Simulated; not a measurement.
Take the following structure.

```yaml
crystal:
  lattice:
    - [2.90000, 0.00000, 0.00000]
    - [0.00000, 2.90000, 0.00000]
    - [0.00000, 0.00000, 2.90000]
  atoms:
    - { symbol: Mn, position: [0.00000, 0.00000, 0.00000] }
    - { symbol: V, position: [0.50000, 0.50000, 0.50000] }
```

Question: Interpret the file: composition, symmetry and coordination.

Answer: The stoichiometry is MnV. The symmetry is that of Pm-3m (No. 221), on a primitive cubic lattice. Type of structure: caesium chloride (CsCl, B2) type. With Z = 1, the cell contains 1 Mn, 1 V. Each Mn has eight V in a cubic arrangement at 2.51 Å. Each V has eight Mn in a cubic arrangement at 2.51 Å. Some metal-metal contacts may not be counted. The bonds build a three-dimensional framework.

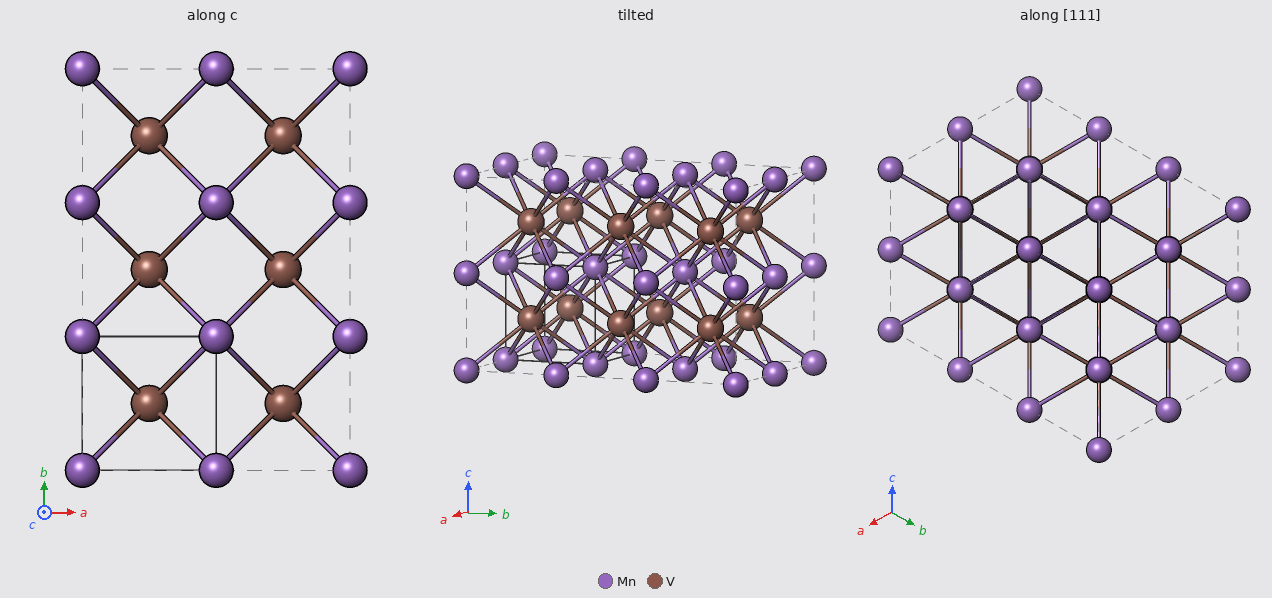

The figure gives a ball-and-stick picture of the atoms, viewed along the c axis, slightly off an axis and along [111]. 2×3×2 cells are drawn; the solid outline is the conventional unit cell. Colours: manganese purple, vanadium brown.

Its origin is a structure as deposited in the Crystallography Open Database. Earlier steps of the study may have refined or changed the cell and positions. It was run through an electronic-structure code as a DFT input.

Cost: the run behind this (2 atoms in its input) took 5.3 s of wall time on 2 threads of AMD EPYC 9B45 (Zen 5), with a peak memory of 0.38 GiB. Command: `dft run input.yaml --threads 2 --pin off --max-ram 4096MiB --backend cpu --events-out ev --progress --plain --runs-dir out`. The host was shared, so the time is rough. The program was a development build.
